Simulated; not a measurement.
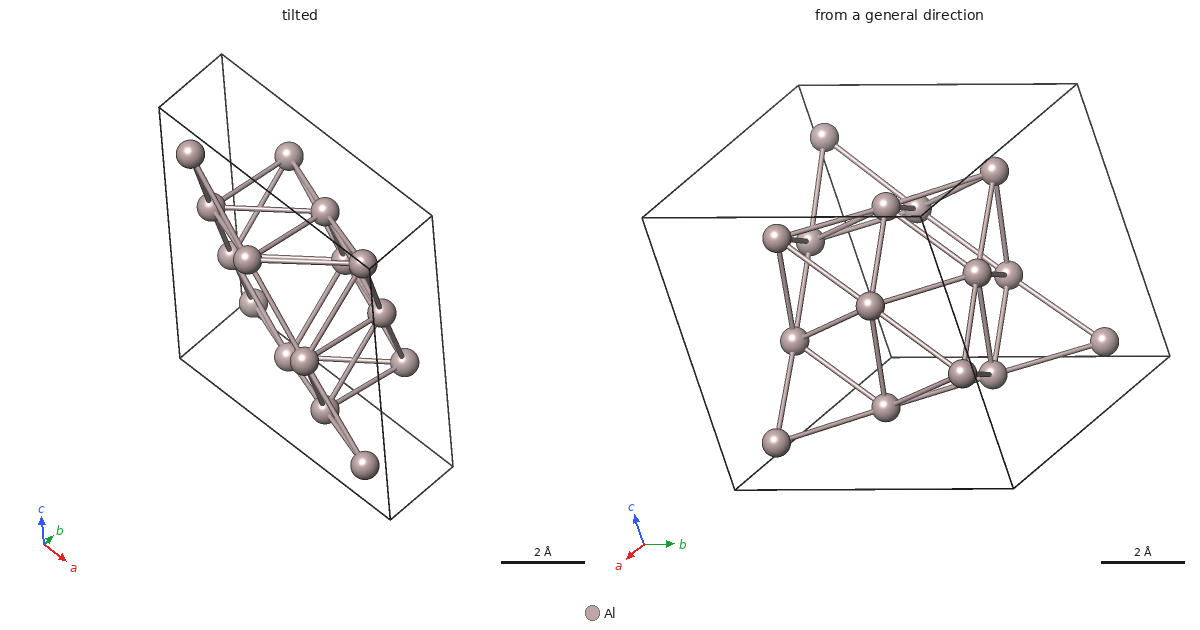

An orthographic ball-and-stick view of the structure, slightly off an axis and from a general direction. The box is the supercell; atoms on or close to its faces, edges and corners are drawn wherever they repeat. The host is Al, in a cell of 16 sites, and the cell is neutral.

### Identify the point defect.

An aluminium vacancy. Around the empty site lie twelve Al at about 2.8 Å.

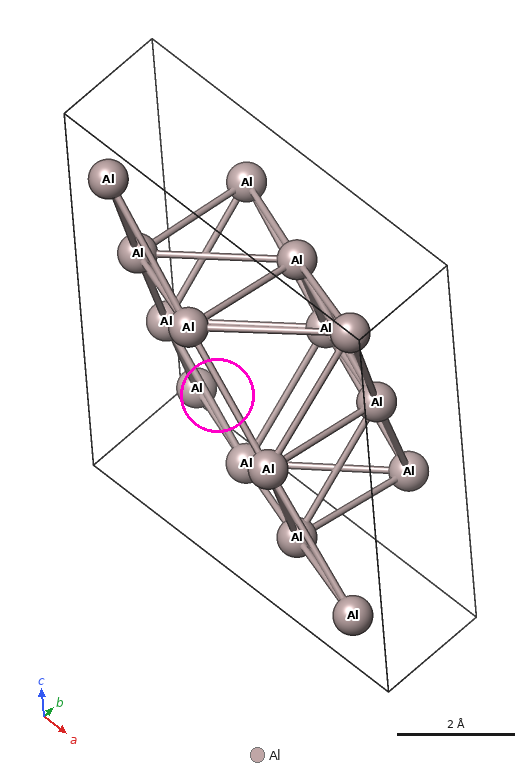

The same cell with a ring at the defect's site.

The atoms were relaxed in the host's cell with DFT PBE, scalar-relativistic, plane waves, PAW.

The PBE relaxation behind this (15 atoms in its input) took 7.6 s (wall time) on 4 threads of Arm Neoverse V2, with a peak memory of 0.69 GiB. The machine was shared, and the program was a development build.
